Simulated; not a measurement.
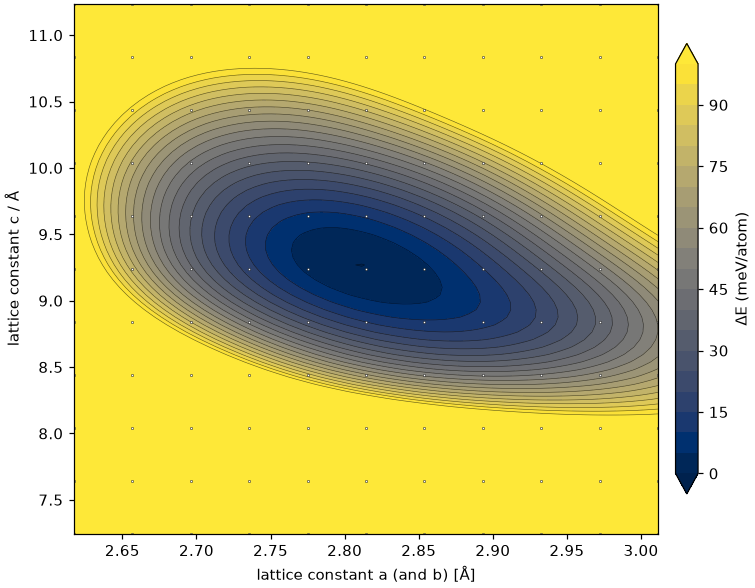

Al (P6_3/mmc, No. 194; 4 atoms in the cell). The energy is mapped over the lattice constants a and c of the conventional cell. Coordinates scanned: (1) lattice constant a (and b); (2) lattice constant c. Nothing is relaxed (symmetry fixes all fractional coordinates). Grid: 11 × 11 points. Points are written as (first, second). Energies are in meV/atom, from the lowest grid point. Theory: DFT PBE+D3(BJ), scalar-relativistic, plane waves, PAW. Settings: cutoff 420 eV, k-mesh 18×18×4 in the order of the run's cell vectors, gaussian smearing 0.15 eV, no spin polarisation.

The picture shows filled contours, dots at the grid points, one colour for all values above the top of the scale. Between grid points the surface is interpolated.

Estimate the position of the minimum and the force constants in these coordinates.

Answer. The interpolated minimum is at lattice constant a (and b) ≈ 2.811 Å, lattice constant c ≈ 9.267 Å. The curvatures there are about 20 eV/Å² and 0.64 eV/Å², with a cross term of about 1.8 eV/Å² (per cell of 4 atoms). Round the minimum the valley is somewhat tilted: raising lattice constant a (and b) shifts the best value of lattice constant c downwards (coupling k₁₂/√(k₁₁k₂₂) about 0.5).

PAW datasets: the set soft_1.

Timing: the run behind this (4 atoms in its input) took 5.9 min (wall time) on 2 threads of Arm Neoverse V1. The command was `dft run input.yaml --threads 2 --pin off --max-ram 4096MiB --backend cpu --events-out ev --progress --plain --runs-dir out`. The host was shared, so the time is rough. The program was a development build.
